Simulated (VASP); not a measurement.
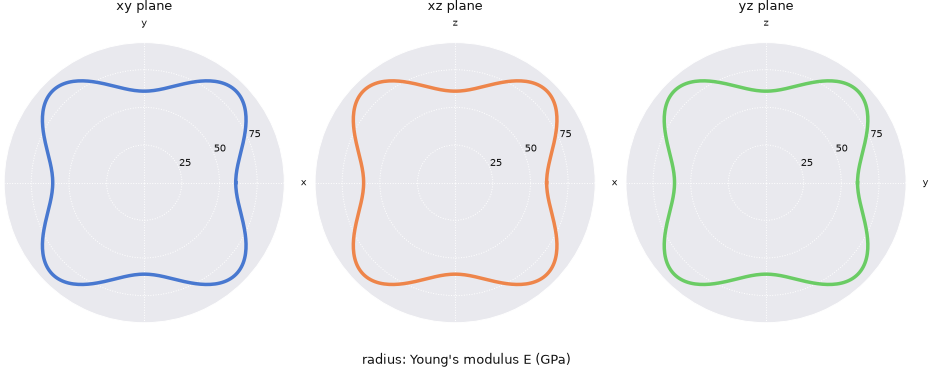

The plot gives the computed Young's modulus as a function of direction in the xy, xz and yz planes.

How it was computed, with VASP 6.6.1: plane-wave DFT, no spin polarisation; elastic constants in Voigt order on the axes of the given cell. Level: LDA.

> For which of these solids was it computed?
A. ZrC, Fm-3m (No. 225), 12.5 Å³/atom
B. BaO, Fm-3m (No. 225), 20.6 Å³/atom
C. GaSb, F-43m (No. 216), 27.7 Å³/atom

C, GaSb: E along x, y, z: 60.8, 60.8, 60.8 GPa. The others give: BaO, E along x, y, z: 138, 138, 138 GPa; ZrC, E along x, y, z: 478, 478, 478 GPa.

Time and hardware: 3 timed runs behind this took 5.1 to 18 min of wall time each, on one MPI rank of Intel Xeon 6975P-C (Granite Rapids) or Intel Xeon Platinum 8488C (Sapphire Rapids). Shared hosts.
